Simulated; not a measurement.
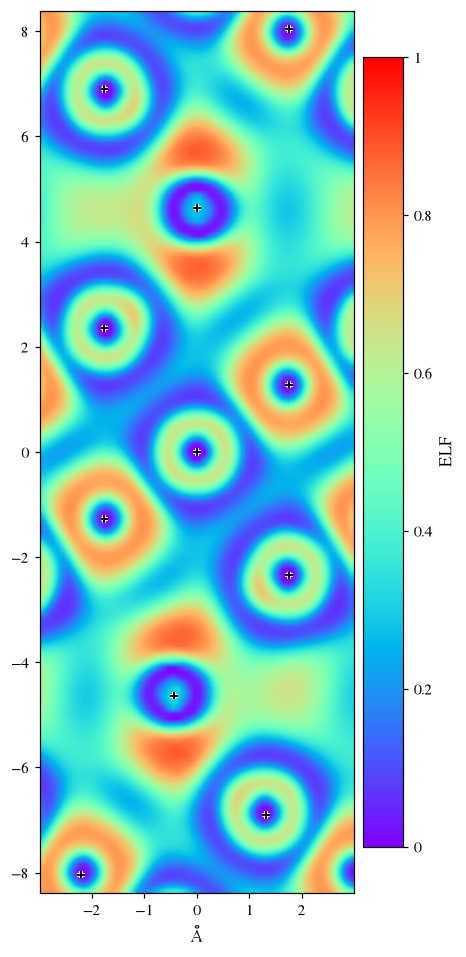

The ELF on a plane through atoms (crosses mark nuclei in the plane).

Computed with an electronic-structure code, DFT PBEsol, scalar-relativistic, plane waves, PAW.

Candidates:
A. Sc$_{2}$Al, a = 4.89 Å, b = 4.89 Å, c = 6.16 Å, α = 90.00°, β = 90.00°, γ = 120.00°. Space group P6₃/mmc; a cell that goes back to a database of computed crystals (as listed there, or changed since), not necessarily the ambient phase; computed pressure about −2 GPa in this cell.
B. Ti$_{5}$Al$_{2}$C$_{3}$, a = 5.28 Å, b = 3.05 Å, c = 16.13 Å, α = 90.00°, β = 94.69°, γ = 90.00°. Space group Cm; a cell that goes back to a database of computed crystals (as listed there, or changed since), not necessarily the ambient phase; not relaxed (largest force 0.4 eV/Å); computed without spin polarisation.
C. HW$_{4}$C$_{4}$O (slab), a = 2.90 Å, b = 4.05 Å, c = 25.82 Å, α = 90.00°, β = 90.00°, γ = 110.97°. Relaxed with some atoms or directions held in place (force components of up to 1.8 eV/Å remain); computed without spin polarisation.

Question: Which system is this?

Answer: Candidate B: Ti$_{5}$Al$_{2}$C$_{3}$ on the (010) plane of the conventional cell, which holds Ti, Al and C. Ti–C (2.18 Å): the ELF peaks at about 0.80 in the valence shell of C, 0.7 Å from its nucleus, and is about 0.25 at the midpoint.

Wall time of the runs: PBEsol single point (2 runs, 6 to 10 atoms), 51 to 72 s each on 1 to 2 threads; PBEsol relaxation (10 atoms), 17 min on 2 threads. They ran on Arm Neoverse V2. The times give a sense of scale, and aren't a controlled comparison. The hosts were shared, so the times are rough. The program was a development build.
